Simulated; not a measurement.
System: Al₂Ru.

The calculation's input:

```
crystal:
  lattice:
    - [0.0, 3.9898374997, 4.3915250777]
    - [2.3524746913, 0.0, 4.3915250777]
    - [2.3524746913, 3.9898374997, 0.0]
  atoms:
    - { symbol: Al, position: [0.07906103, 0.42093897, 0.07906103] }
    - { symbol: Al, position: [0.42093897, 0.07906103, 0.42093897] }
    - { symbol: Al, position: [0.17093897, 0.82906103, 0.17093897] }
    - { symbol: Al, position: [0.82906103, 0.17093897, 0.82906103] }
    - { symbol: Ru, position: [0.75, 0.75, 0.75] }
    - { symbol: Ru, position: [0.5, 0.5, 0.5] }
basis:
  ecutwfc: 420
kpoints:
  mp_grid: { grid: [10, 10, 10] }
hamiltonian:
  xc: pbesol
scf:
  occupations: { method: gaussian, width: 0.01 }
output:
  forces: true
  stress: true
  eigenvalues: true
  populations: true
  write_density: true
  write_potential: true
  elf: true
  volumetric_format: npy
```

Launched as:

```sh
dft run input.yaml --threads 1 --pin off --max-ram 2560MiB --backend cpu --events-out ev --progress --plain --runs-dir out
```

Below, planes, directions and counts refer to the conventional cell (a = 4.70 Å, b = 7.98 Å, c = 8.78 Å, α = 90.00°, β = 90.00°, γ = 90.00°).

Space group Fddd; a cell that goes back to a database of computed crystals (as listed there, or changed since), not necessarily the ambient phase; computed without spin polarisation.

Theory: DFT PBEsol, scalar-relativistic, plane waves, PAW.

### What will maps of the valence pseudo-density and electron localisation function show?

Al–Ru (2.63 Å): the density is about 0.35 e/Å³ at the midpoint; the ELF is about 0.40 at the midpoint.
Al–Al (2.67 Å): ρ at the midpoint is about 0.23 e/Å³; the ELF reaches about 0.50 near the midpoint.
Al–Ru (2.72 Å): ρ is about 0.32 e/Å³ halfway; the ELF is about 0.40 at the midpoint.
Al–Al (2.73 Å): the density is about 0.2 e/Å³ at the midpoint; the ELF is about 0.50 at the midpoint.

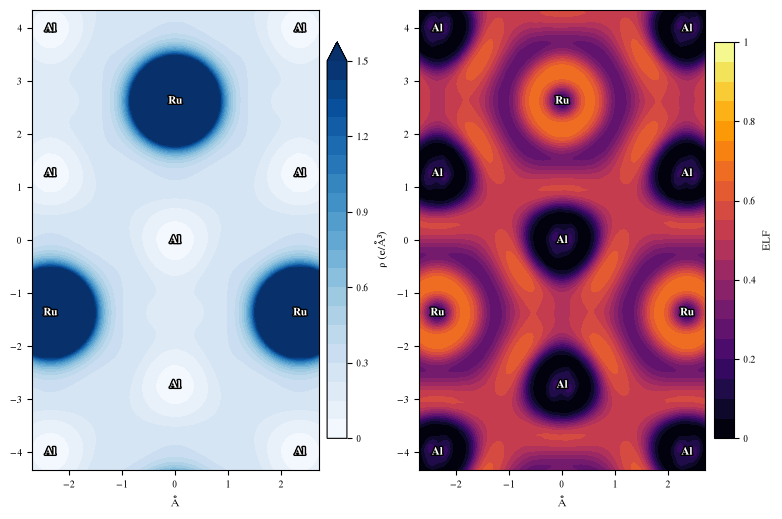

Computed valence pseudo-density and electron localisation function on the (001) plane of the conventional cell, in this order. 

Run time: a run of the PBEsol single point behind this (6 atoms in its input) needed 15 s of wall time on one thread of Intel Xeon 6975P-C (Granite Rapids), with a peak memory of 0.57 GiB. The host was shared with other jobs. The program was a development build.
